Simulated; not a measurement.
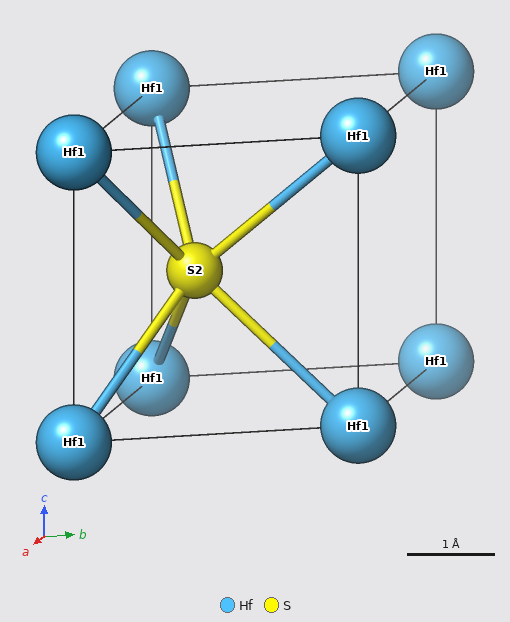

*The input geometry (ball-and-stick view of the cell of the calculation, seen slightly off an axis; atoms are numbered from 1 in the order of the input). An atom can appear more than once, as a periodic image.*

Near neighbours in the periodic cell (some may lie outside the picture): Hf has 6 S at 2.60 Å; S has 6 Hf at 2.60 Å.

## Run report: HfS, geometry relaxation

System: HfS (2 atoms in the cell).
Method: DFT PBEsol, scalar-relativistic, plane waves, PAW, no spin polarisation.

The structure derives from a Materials Project entry. Figures and captions count atoms from 1; the log counts them from 0 in places.

### Input
```yaml
crystal:
  lattice:
    - [3.3851959966, 0.0, 0.0]
    - [-1.6925979983, 2.9316657298, 0.0]
    - [0.0, 0.0, 3.42923596]
  atoms:
    - { symbol: Hf, position: [0.0, 0.0, 0.0] }
    - { symbol: S, position: [0.66666667, 0.33333333, 0.5] }
basis:
  ecutwfc: 420
kpoints:
  mp_grid: { grid: [12, 12, 12] }
hamiltonian:
  xc: pbesol
scf:
  occupations: { method: gaussian, width: 0.1 }
output:
  forces: true
  stress: true
  eigenvalues: true
relax:
  adjacent_minimum: "off"
  f_tol: 0.005
  max_steps: 80
  cell: { stress_tol: 0.05 }
```

Command:
```bash
dft run input.yaml --threads 1 --pin off --max-ram 2560MiB --backend cpu --events-out ev --progress --plain --runs-dir out
```

### The program's output
```
Engine: dft, x86_64-unknown-linux-gnu
Pseudopotentials: kind: paw
Pseudopotential: Hf, paw, valence charge 26, recommended cutoff 420 eV (normal), Hf.paw
Pseudopotential: S, paw, valence charge 6, recommended cutoff 420 eV (normal), S.paw
Functional definition: PBEsol
  exchange = pbesol_x
  correlation = pbesol_c
Crystal: 2 atoms, lattice volume = 34.033 Å³
Basis set: ecut = 420 eV, 671 PW (Γ), exchange–correlation on 48×48×48 points (8 copies of the dense FFT grid, shifted against one another)
Bands: 20, of which v1, the nominal top of the filled ones, is band 16 counted from 1 (15 counted from 0)
Symmetry: 12 space group operations
Space group: P-6m2 (ITA 187), of the structure as read, at distance tolerance 3.2e-5 Å
k-points: 133 of 1728 (time reversal used)
Non-local potential: Hf, projectors of the file, l = 0: 3, l = 1: 2, l = 2: 2, l = 3: 3
Non-local potential: S, projectors of the file, l = 0: 2, l = 1: 2, l = 2: 2
PAW form: soft (Blöchl's): semilocal exchange-correlation on the pseudo side does not see the compensation charge
PAW frozen core: Hf, regenerated for the run's functional, and the local potential with it (the file was generated under x = pbe(κ = 0.804, μ = 0.2195149727645171), c = pbe(β = 0.06672455060314922))
PAW frozen core: S, regenerated for the run's functional, and the local potential with it (the file was generated under x = pbe(κ = 0.804, μ = 0.2195149727645171), c = pbe(β = 0.06672455060314922))
PAW one-centre angular grid: Hf, 590 points (default); XC on 64 Gauss nodes
PAW one-centre angular grid: S, 110 points (default); XC on 64 Gauss nodes
Initial density: superposition of atomic densities (neutral atoms: chi_scale 0, normalization atom), corrected by the library's trained network
Initial wavefunctions: pseudopotential atomic-orbital guess
Functional: x = pbesol(κ = 0.804, μ = 0.12345679012345678), c = pbesol(β = 0.046)
SCF iter   1: F=—  HF=-16486.216801 eV  |F-HF|=—  |Δ(HF+E_count)|=         —  Δρ=5.56e-3  dr2=1.33e-2  ethr=1.77e-3  ⟨swp⟩=5.0  Hψ=11463  notcnv=0
preconditioner: auto → none  [metal: Δε(μ)=0.057 eV  Ē_g=17.213 eV  σ=0.100 eV  W_gap=0.31  n_scr=8 (ndim 8)  ℏωp=34.9 eV  f_vac=0.000  D(μ)=0.11/eV (n_scr^D=0)  sad-step TF]
SCF iter   2: F=—  HF=-16486.214687 eV  |F-HF|=—  |Δ(HF+E_count)|=   2.11e-3  Δρ=3.55e-3  dr2=6.09e-3  ethr=4.16e-5  ⟨swp⟩=1.8  Hψ=4388  notcnv=0
SCF iter   3: F=—  HF=-16486.213710 eV  |F-HF|=—  |Δ(HF+E_count)|=   9.76e-4  Δρ=1.56e-3  dr2=1.12e-3  ethr=1.90e-5  ⟨swp⟩=2.0  Hψ=4261  notcnv=0
SCF iter   4: F=—  HF=-16486.212839 eV  |F-HF|=—  |Δ(HF+E_count)|=   8.71e-4  Δρ=3.46e-4  dr2=5.66e-5  ethr=3.51e-6  ⟨swp⟩=2.0  Hψ=4799  notcnv=0
SCF iter   5: F=—  HF=-16486.212835 eV  |F-HF|=—  |Δ(HF+E_count)|=   3.97e-6  Δρ=1.25e-4  dr2=2.44e-6  ethr=1.77e-7  ⟨swp⟩=2.1  Hψ=4266  notcnv=0
SCF iter   6: F=—  HF=-16486.212838 eV  |F-HF|=—  |Δ(HF+E_count)|=   2.28e-6  Δρ=1.41e-5  dr2=4.83e-8  ethr=3.13e-10  ⟨swp⟩=3.1  Hψ=12032  notcnv=0
SCF iter   7: F=-16486.212838 eV  HF=-16486.212838 eV  |F-HF|=6.08e-10  |Δ(HF+E_count)|=   1.85e-8  Δρ=2.92e-6  dr2=1.75e-9  ethr=1.51e-10  ⟨swp⟩=4.1  Hψ=9506  notcnv=0
SCF 1 converged in 7 iterations: F = -16486.212838 eV  dr2 = 1.75e-9
  greatest PAW one-centre occupation: 0.998 electrons in one spin orbital (limit 2), on the Hf atom at site 0 (counted from 0), in its partial waves of l = 3
relax step   1: F+E_penalty+E_count = -16486.21283779 eV  Δ(F+E_penalty+E_count) = +0.000e0 eV  max|allowed force component| = 3.701e-17 eV/Å  Δτ_max = 0.0000 Å  P = -3.493 GPa  Ω = 34.033 Å³  (7 SCF iters, dr2 threshold 1.00e-7 eV, accepted)
Crystal: 2 atoms, lattice volume = 32.677 Å³
Basis set: ecut = 420 eV, 635 PW (Γ), exchange–correlation on 48×48×48 points (8 copies of the dense FFT grid, shifted against one another)
Initial density: handed on by an earlier stage of this run
Initial wavefunctions: those handed on with the density
iter 1 solved again at ethr=1.02e-5 eV; its pass at ethr=3.10e-3 eV (dr2=3.26e-3 eV) is discarded
SCF iter   1: F=—  HF=-16486.215836 eV  |F-HF|=—  |Δ(HF+E_count)|=         —  Δρ=2.41e-3  dr2=3.37e-3  ethr=1.02e-5  ⟨swp⟩=1.0  Hψ=14477  notcnv=0
preconditioner: auto → none  [metal: Δε(μ)=0.089 eV  Ē_g=17.347 eV  σ=0.100 eV  W_gap=0.44  n_scr=8 (ndim 8)  ℏωp=35.6 eV  f_vac=0.000  D(μ)=0.15/eV (n_scr^D=0)]
SCF iter   2: F=—  HF=-16486.214729 eV  |F-HF|=—  |Δ(HF+E_count)|=   1.11e-3  Δρ=1.01e-3  dr2=3.09e-4  ethr=1.02e-5  ⟨swp⟩=2.0  Hψ=4244  notcnv=0
SCF iter   3: F=—  HF=-16486.214645 eV  |F-HF|=—  |Δ(HF+E_count)|=   8.48e-5  Δρ=3.56e-4  dr2=5.06e-5  ethr=9.65e-7  ⟨swp⟩=2.0  Hψ=4790  notcnv=0
SCF iter   4: F=—  HF=-16486.214645 eV  |F-HF|=—  |Δ(HF+E_count)|=   4.15e-7  Δρ=1.13e-4  dr2=1.97e-6  ethr=1.58e-7  ⟨swp⟩=2.0  Hψ=4163  notcnv=0
SCF iter   5: F=—  HF=-16486.214646 eV  |F-HF|=—  |Δ(HF+E_count)|=   6.13e-7  Δρ=5.21e-5  dr2=3.68e-7  ethr=6.25e-10  ⟨swp⟩=6.2  Hψ=13612  notcnv=0
SCF iter   6: F=-16486.214646 eV  HF=-16486.214646 eV  |F-HF|=1.25e-8  |Δ(HF+E_count)|=   1.86e-7  Δρ=9.47e-6  dr2=1.17e-8  ethr=6.25e-10  ⟨swp⟩=4.0  Hψ=9470  notcnv=0
SCF 2 converged in 6 iterations: F = -16486.214646 eV  dr2 = 1.17e-8
relax step   2: F+E_penalty+E_count = -16486.21464593 eV  Δ(F+E_penalty+E_count) = -1.808e-3 eV  max|allowed force component| = 1.388e-17 eV/Å  Δτ_max = 0.0000 Å  P = +2.961 GPa  Ω = 32.677 Å³  energy of the carried Pulay correction = +3.012e-4 eV  (6 SCF iters, dr2 threshold 2.00e-7 eV, accepted)
Crystal: 2 atoms, lattice volume = 33.306 Å³
iter 1 solved again at ethr=3.59e-6 eV; its pass at ethr=3.10e-3 eV (dr2=1.15e-3 eV) is discarded
SCF iter   1: F=—  HF=-16486.221694 eV  |F-HF|=—  |Δ(HF+E_count)|=         —  Δρ=1.39e-3  dr2=1.11e-3  ethr=3.59e-6  ⟨swp⟩=1.7  Hψ=14409  notcnv=0
preconditioner: auto → none  [metal: Δε(μ)=0.071 eV  Ē_g=17.309 eV  σ=0.100 eV  W_gap=0.37  n_scr=8 (ndim 8)  ℏωp=35.2 eV  f_vac=0.000  D(μ)=0.11/eV (n_scr^D=0)]
SCF iter   2: F=—  HF=-16486.221304 eV  |F-HF|=—  |Δ(HF+E_count)|=   3.90e-4  Δρ=5.36e-4  dr2=8.07e-5  ethr=3.46e-6  ⟨swp⟩=2.0  Hψ=4251  notcnv=0
SCF iter   3: F=—  HF=-16486.221297 eV  |F-HF|=—  |Δ(HF+E_count)|=   7.32e-6  Δρ=2.05e-4  dr2=1.46e-5  ethr=2.52e-7  ⟨swp⟩=2.0  Hψ=4791  notcnv=0
SCF iter   4: F=—  HF=-16486.221294 eV  |F-HF|=—  |Δ(HF+E_count)|=   2.48e-6  Δρ=7.47e-5  dr2=7.67e-7  ethr=4.56e-8  ⟨swp⟩=2.0  Hψ=4163  notcnv=0
SCF iter   5: F=-16486.221295 eV  HF=-16486.221295 eV  |F-HF|=9.00e-8  |Δ(HF+E_count)|=   2.91e-7  Δρ=2.78e-5  dr2=1.17e-7  ethr=6.25e-10  ⟨swp⟩=5.6  Hψ=12461  notcnv=0
SCF 3 converged in 5 iterations: F = -16486.221295 eV  dr2 = 1.17e-7
relax step   3: F+E_penalty+E_count = -16486.22129456 eV  Δ(F+E_penalty+E_count) = -6.649e-3 eV  max|allowed force component| = 2.776e-17 eV/Å  Δτ_max = 0.0000 Å  P = -0.113 GPa  Ω = 33.306 Å³  energy of the carried Pulay correction = +1.605e-4 eV  (5 SCF iters, dr2 threshold 2.00e-7 eV, accepted)
Crystal: 2 atoms, lattice volume = 33.284 Å³
iter 1 solved again at ethr=2.56e-9 eV; its pass at ethr=3.10e-3 eV (dr2=8.19e-7 eV) is discarded
SCF iter   1: F=—  HF=-16486.221296 eV  |F-HF|=—  |Δ(HF+E_count)|=         —  Δρ=4.86e-5  dr2=7.89e-7  ethr=2.56e-9  ⟨swp⟩=2.0  Hψ=14119  notcnv=0
preconditioner: auto → none  [metal: Δε(μ)=0.078 eV  Ē_g=17.308 eV  σ=0.100 eV  W_gap=0.41  n_scr=8 (ndim 8)  ℏωp=35.3 eV  f_vac=0.000  D(μ)=0.11/eV (n_scr^D=0)]
SCF iter   2: F=—  HF=-16486.221307 eV  |F-HF|=—  |Δ(HF+E_count)|=   1.08e-5  Δρ=1.67e-5  dr2=6.50e-8  ethr=2.46e-9  ⟨swp⟩=2.0  Hψ=4259  notcnv=0
SCF iter   3: F=-16486.221307 eV  HF=-16486.221307 eV  |F-HF|=4.38e-9  |Δ(HF+E_count)|=   2.24e-8  Δρ=6.69e-6  dr2=8.11e-9  ethr=1.11e-10  ⟨swp⟩=4.0  Hψ=9254  notcnv=0
SCF 4 converged in 3 iterations: F = -16486.221307 eV  dr2 = 8.11e-9
relax step   4: F+E_penalty+E_count = -16486.22130725 eV  Δ(F+E_penalty+E_count) = -1.269e-5 eV  max|allowed force component| = 1.850e-17 eV/Å  Δτ_max = 0.0000 Å  P = -0.006 GPa  Ω = 33.284 Å³  energy of the carried Pulay correction = +1.653e-4 eV  (3 SCF iters, dr2 threshold 3.55e-8 eV, accepted)
Initial wavefunctions: pseudopotential atomic-orbital guess (no wavefunctions were taken with the density)
iter 1 solved again at ethr=1.65e-8 eV; its pass at ethr=3.10e-3 eV (dr2=5.30e-6 eV) is discarded
SCF iter   1: F=—  HF=-16486.221129 eV  |F-HF|=—  |Δ(HF+E_count)|=         —  Δρ=2.20e-5  dr2=2.40e-8  ethr=1.65e-8  ⟨swp⟩=3.1  Hψ=19751  notcnv=0
SCF iter   2: F=—  HF=-16486.221139 eV  |F-HF|=—  |Δ(HF+E_count)|=   1.05e-5  Δρ=1.83e-5  dr2=6.11e-8  ethr=7.49e-11  ⟨swp⟩=3.0  Hψ=5646  notcnv=0
SCF iter   3: F=—  HF=-16486.221139 eV  |F-HF|=—  |Δ(HF+E_count)|=   1.91e-8  Δρ=7.48e-6  dr2=5.42e-9  ethr=7.49e-11  ⟨swp⟩=2.0  Hψ=4796  notcnv=0
SCF iter   4: F=—  HF=-16486.221139 eV  |F-HF|=—  |Δ(HF+E_count)|=   1.39e-9  Δρ=3.08e-6  dr2=9.76e-10  ethr=1.70e-11  ⟨swp⟩=2.0  Hψ=4252  notcnv=0
SCF iter   5: F=—  HF=-16486.221139 eV  |F-HF|=—  |Δ(HF+E_count)|=  3.20e-10  Δρ=9.07e-7  dr2=4.86e-11  ethr=3.05e-12  ⟨swp⟩=2.0  Hψ=4198  notcnv=0
SCF iter   6: F=-16486.221139 eV  HF=-16486.221139 eV  |F-HF|=3.64e-12  |Δ(HF+E_count)|=  7.28e-11  Δρ=1.20e-7  dr2=7.99e-13  ethr=1.00e-12  ⟨swp⟩=5.1  Hψ=11613  notcnv=0
SCF 5 converged in 6 iterations: F = -16486.221139 eV  dr2 = 7.99e-13
relax step   5: F+E_penalty+E_count = -16486.22113947 eV  Δ(F+E_penalty+E_count) = +1.678e-4 eV  max|allowed force component| = 1.156e-17 eV/Å  Δτ_max = 0.0000 Å  P = -0.006 GPa  Ω = 33.284 Å³  stress off target by 1.21e-2 GPa  SCF on the basis re-selected at this cell (its energy is not comparable with the rows above)  (6 SCF iters)
```

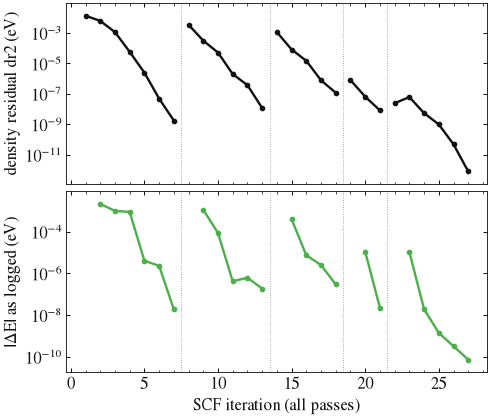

*Convergence of the self-consistent field: density residual dr2 and size of the energy change against the SCF iteration. The dotted lines part the SCF passes of the relaxation: geometry steps, rejected trials and re-solves on a re-selected basis.*

The 5 passes take 3 to 7 iterations each, 27 in all.

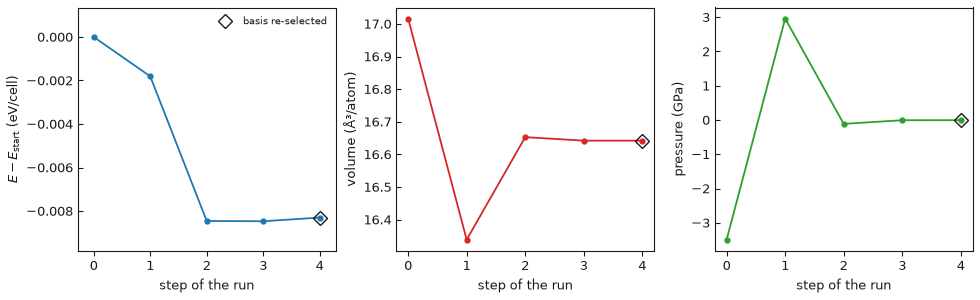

*Progress of the relaxation, step by step (the first geometry is step 0 here and step 1 in the log).*

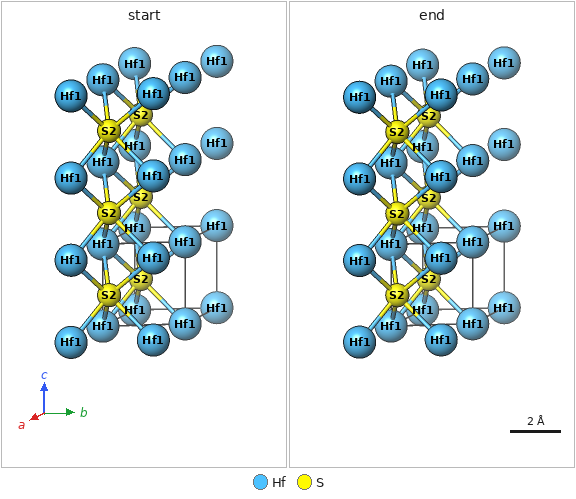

*Before (left) and after (right) the relaxation, at one scale (ball-and-stick view of the cell of the calculation, repeated 2 × 1 × 3, seen slightly off an axis).*

Over 3 geometry steps the energy falls by 8.5 meV per cell of the calculation. All forces vanish by symmetry, so only the cell relaxes. The pressure goes from −3.49 to −0.01 GPa. No atom moves by more than 0.005 Å relative to the cell. Cell: a = b 3.385 → 3.358 Å (−0.8 %), c 3.429 → 3.407 Å (−0.6 %). Volume −2.2 %. Among the contacts that change: Hf1–S2 2.600 → 2.581 Å. The space group stays P-6m2 (No. 187). A last SCF at the same geometry on a re-selected plane-wave basis shifts the energy by +0.2 meV per cell of the calculation. (Atoms are counted from 1 in the order of the input.)

```
basis re-selected at this cell: Δ(F+E_penalty+E_count) = +1.678e-4 eV, ΔP = +0.001 GPa vs the last step (what re-selecting the basis moved, of the pressure what is left beyond the Pulay correction that the steps carried, after the strain that the cell walked since its last selection, with what the two solves' SCF thresholds leave and, on support functions, any second-order correction that the steps lacked; it is no measure of the basis error at this ecutwfc). This SCF's stress stands 1.21e-2 GPa from its target on what of the cell is left free (relax.cell.stress_tol is 5.00e-2 GPa) and its largest allowed force component is 1.16e-17 eV/Å (relax.f_tol is 5.00e-3 eV/Å): within both
SCF converged after 6 iterations
Free energy (F): -16486.221139 eV
Harris-Foulkes:  -16486.221139 eV  (|F-HF|=3.64e-12)
Internal energy: -16486.220565 eV  (E = F + TS)
E sigma→0 (E₀):  -16486.220852 eV
Entropy (-TS):   -0.000575 eV (-0.287 meV/atom)
Fermi energy:    18.926294 eV
--- Per-component energies (eV) ---
  E_band       = 52.671744
  E_kinetic    = 535.680943
  E_local      = -5614.872090  (includes V_loc(G=0)·N_el)
  E_nonlocal   = -1210.728649
  E_hartree    = 2641.439396
  E_xc         = -396.205922
  E_vxc        = -356.723747  (∫ρ·V_xc dr)
  E_paw        = -7390.825198  (= ΣΔE_a)
  E_vpaw       = 1416.436499  (= ΣTr[D̂ρ^β])
  E_aug_tail   = 0.000000  (compensation charges beyond the density's cutoff)
  E_ewald      = -5052.022087
  E_core_change = 1.313041  (= ΣΔE_core)
  E_smearing   = -0.000575  (= −TS)
  E_closure    = -0.000000  (closes the sum)
  Σ components = -16486.221139   (vs F -16486.221139, Δ=0.00e0)
--- Forces (eV/Å), atoms counted from 1 ---
  atom   1  Hf    -0.00000000     0.00000000    -0.00000000
  atom   2  S     -0.00000000     0.00000000     0.00000000
  max |Σ_I F_I| component: 1.25e-16 eV/Å
--- Stress (GPa, compression-positive) ---
       -0.002233       0.000000      -0.000000
        0.000000      -0.002233      -0.000000
       -0.000000      -0.000000      -0.012123
  P = ⅓ Tr σ = -0.0055 GPa (-0.055 kbar)
--- Band table (eV; the first three rows and the last of 133) ---
  k-point 0: bands = ["-43.5321", "-12.3106", "-12.0440", "-12.0440", "2.5134", "6.4887", "6.4905", "6.4905", "6.4918", "6.4918", "6.5293", "6.5760", "14.9154", "14.9154", "15.1679", "15.7133", "20.6541", "21.5507", "21.5507", "21.9804"]
  k-point 1: bands = ["-43.5315", "-12.3324", "-12.0423", "-12.0423", "2.6034", "6.4868", "6.4889", "6.4889", "6.4938", "6.4938", "6.5291", "6.5760", "14.2617", "14.9519", "14.9519", "16.5318", "20.7631", "20.7631", "20.8658", "22.6857"]
  k-point 2: bands = ["-43.5298", "-12.3911", "-12.0376", "-12.0376", "2.8599", "6.4822", "6.4856", "6.4856", "6.4981", "6.4981", "6.5284", "6.5760", "13.0879", "15.0509", "15.0509", "17.5337", "19.9287", "19.9287", "21.4015", "23.0145"]
  k-point 132: bands = ["-43.5012", "-12.4944", "-12.3106", "-12.2709", "4.4052", "6.4952", "6.4965", "6.5022", "6.5026", "6.5291", "6.5597", "6.5914", "11.5250", "12.3268", "13.8217", "18.6139", "21.4655", "22.9599", "23.2552", "24.7757"]
--- Relaxed structure (4 steps of the walk, 4 accepted, 1 SCFs on fresh bases) ---
  F+E_penalty+E_count = -16486.22113947 eV   max|allowed force component| = 1.156e-17 eV/Å   (the final SCF, on the basis selected at the relaxed cell)
  cell:  # Å, volume = 33.2841 Å³
    - [3.358426125813154, -1.502170360020084e-32, 2.749508248251047e-33]
    - [-1.679213062906577, 2.9084823416875447, -7.729022079669404e-19]
    - [2.7852781838219637e-33, -9.040812593883646e-19, 3.407494655145097]
  atoms:
    - { symbol: Hf, position: [1.8503717008154222e-17, -1.850371700815423e-17, -9.925165263765879e-34] }
    - { symbol: S, position: [0.6666666666666666, 0.33333333333333326, 0.5] }
```

### Trajectory as extended XYZ (Å, eV, eV/Å), 5 frames, from step=1 to step=5
```
2
Lattice="3.3852 0.0000 0.0000 -1.6926 2.9317 0.0000 0.0000 0.0000 3.4292" Properties=species:S:1:pos:R:3:forces:R:3 step=1 energy=-16486.21284 pressure_GPa=-3.49
Hf    0.0000    0.0000    0.0000    0.0000   0.0000   0.0000
S     1.6926    0.9772    1.7146    0.0000   0.0000   0.0000
2
Lattice="3.3245 0.0000 0.0000 -1.6623 2.8791 0.0000 0.0000 0.0000 3.4140" Properties=species:S:1:pos:R:3:forces:R:3 step=2 energy=-16486.21465 pressure_GPa=2.96
Hf    0.0000    0.0000    0.0000    0.0000   0.0000   0.0000
S     1.6623    0.9597    1.7070    0.0000   0.0000   0.0000
2
Lattice="3.3593 0.0000 0.0000 -1.6796 2.9092 0.0000 0.0000 0.0000 3.4080" Properties=species:S:1:pos:R:3:forces:R:3 step=3 energy=-16486.22129 pressure_GPa=-0.11
Hf    0.0000    0.0000    0.0000    0.0000   0.0000   0.0000
S     1.6796    0.9697    1.7040    0.0000   0.0000   0.0000
2
Lattice="3.3584 0.0000 0.0000 -1.6792 2.9085 0.0000 0.0000 0.0000 3.4075" Properties=species:S:1:pos:R:3:forces:R:3 step=4 energy=-16486.22131 pressure_GPa=-0.01
Hf    0.0000    0.0000    0.0000    0.0000   0.0000   0.0000
S     1.6792    0.9695    1.7037    0.0000   0.0000   0.0000
2
Lattice="3.3584 0.0000 0.0000 -1.6792 2.9085 0.0000 0.0000 0.0000 3.4075" Properties=species:S:1:pos:R:3:forces:R:3 step=5 energy=-16486.22114 pressure_GPa=-0.01
Hf    0.0000    0.0000    0.0000    0.0000   0.0000   0.0000
S     1.6792    0.9695    1.7037    0.0000   0.0000   0.0000
```

### Results in brief

| quantity | value |
| --- | --- |
| outcome | converged |
| space group (tolerance 0.01 Å) | P-6m2 (187) |
| electrons treated | 32 |
| free energy | −16486.2211 eV |
| Fermi energy | 18.926 eV |
| gap on the k-point mesh | none (metallic) |
| pressure | −0.01 GPa |
| final volume | 33.28 Å³ |
| largest force (length of the vector) at the end | under 0.001 eV/Å |
| final cell | a = 3.358 Å, b = 3.358 Å, c = 3.407 Å, α = 90.00°, β = 90.00°, γ = 120.00° |
| hardware | 1 thread of Oxide Virtual Turin-like (Zen 5), 32 GiB of memory available, shared host |
| wall time | 37 s |
| peak memory | 0.45 GiB |

### Notes

Spin–orbit coupling is left out, which matters for Hf.
